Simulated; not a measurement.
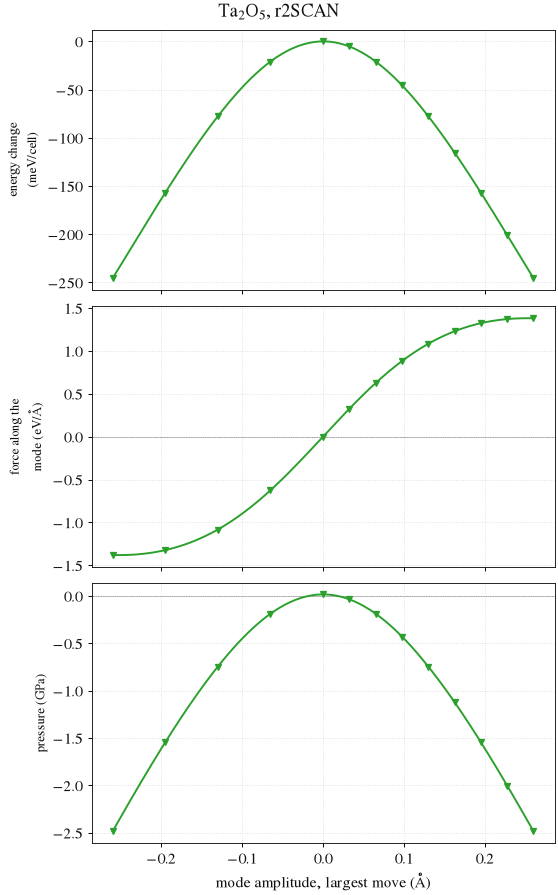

The figure shows the energy change, force along the mode and pressure against mode amplitude for Ta₂O₅, space group Pmmm (No. 47).

Starting cell:
```yaml
crystal:
  lattice:
    - [3.66565, 0.00000, 0.00000]
    - [0.00000, 3.85735, 0.00000]
    - [0.00000, 0.00000, 6.45619]
  atoms:
    - { symbol: Ta, position: [0.50000, 0.00000, 0.50000] }
    - { symbol: Ta, position: [0.00000, 0.00000, 0.00000] }
    - { symbol: O, position: [0.50000, 0.50000, 0.50000] }
    - { symbol: O, position: [0.00000, 0.00000, 0.67967] }
    - { symbol: O, position: [0.00000, 0.50000, 0.00000] }
    - { symbol: O, position: [0.50000, 0.00000, 0.00000] }
    - { symbol: O, position: [0.00000, 0.00000, 0.32033] }
```

Displacement pattern for amplitude 1 (x, y, z for each atom, in the order of the cell):
```csv
atom,x,y,z
Ta1,0.00,0.00,-0.06
Ta2,0.00,0.00,-0.06
O3,0.00,0.00,0.09
O4,0.00,0.00,0.17
O5,0.00,0.00,-0.11
O6,0.00,0.00,1.00
O7,0.00,0.00,0.17
```

Calculation: a normal mode of the cell frozen into a crystal at growing amplitude, by plane-wave density functional theory with PAW datasets, free energies less that of the undisturbed cell, pressure positive in compression; scalar-relativistic. Level: r2SCAN, no spin polarisation.

```tsv
setting	value
wave cutoff	500 eV
k mesh	8×8×4
occupations	Gaussian
smearing width	0.05 eV
k shift	(0, 0, 0) (mesh steps)
start	relaxed
```

The points at mode amplitude −0.195, −0.065, 0.13 and 0.26 follow from computed ones by symmetry.

Does the undistorted structure sit at the bottom of the curve?

Answer. No: the energy falls on both sides, so the starting structure is a maximum along this path and is unstable to this distortion.

At which mode amplitude is the energy change least?

Answer. The lowest computed point is at mode amplitude −0.2600 Å (−245.6 meV/cell), at the edge of the range, so the minimum may lie beyond it; the curve passes over a maximum at 0.0000 Å (0.0 meV/cell).

What does the force along the mode do across the range?

Answer. It rises from −1.38 eV/Å at mode amplitude −0.2600 Å to 1.38 eV/Å at 0.2600 Å, and changes sign near 0.000 Å.

Read off the course of the pressure.

Answer. It goes from −2.485 GPa at mode amplitude −0.2600 Å to −2.485 GPa at 0.2600 Å, not monotonically, with a high of 0.016 GPa at 0.0000 Å.

What does the calculation give for the harmonic force constant k (E = k x²/2 near the start)?

Answer. −10.1 eV/Å².

Time and hardware: 9 of the runs behind this (r2SCAN single point; inputs of 7 atoms) took 9.7 to 26 s of wall time each (median 20 s), on 2 threads of virtual AMD Turin (Zen 5). Launch command: `dft run input.yaml --threads 2 --pin off --max-ram 5120MiB --backend cpu --events-out ev --progress --plain --runs-dir out`. The hosts were shared, so the times are rough. The program was a development build.
